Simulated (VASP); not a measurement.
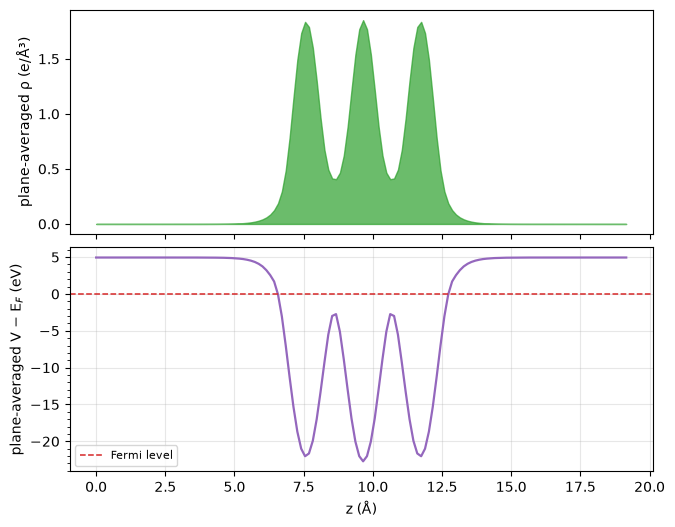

The picture shows: Ru (slab). Plane average of the electrostatic potential energy of an electron and of the valence pseudo-density across the slab.

Theory: VASP, Kohn-Sham DFT of a periodic cell, PBE, VASP PAW PBE potentials, recommended.

Core electrons are frozen (PAW), and the valence fields are smoothed inside the atomic spheres.

```xyz
3
Lattice="2.7200 0.0000 0.0000 -1.3600 2.3556 0.0000 0.0000 0.0000 19.2968" Properties=species:S:1:pos:R:3 pbc="T T T"
Ru    0.0000    1.5704    7.5794
Ru    1.3600    0.7852    9.6484
Ru    0.0000    1.5704   11.7174
```

Question: How far above the Fermi level of the calculation is the vacuum level?

Answer: 4.9 eV.

Question: How thick is the slab, and how wide the vacuum?

Answer: The outermost nuclei are 4.1 Å apart, in 3 atomic planes; the empty part of the cell is 15.2 Å wide.

The PBE single point behind this (3 atoms in its input) took 2.4 min (wall time) on one MPI rank of Intel Xeon Platinum 8488C (Sapphire Rapids). Command: `mpirun -np 1 vasp_std > vasp.out`. The host was shared with other jobs.
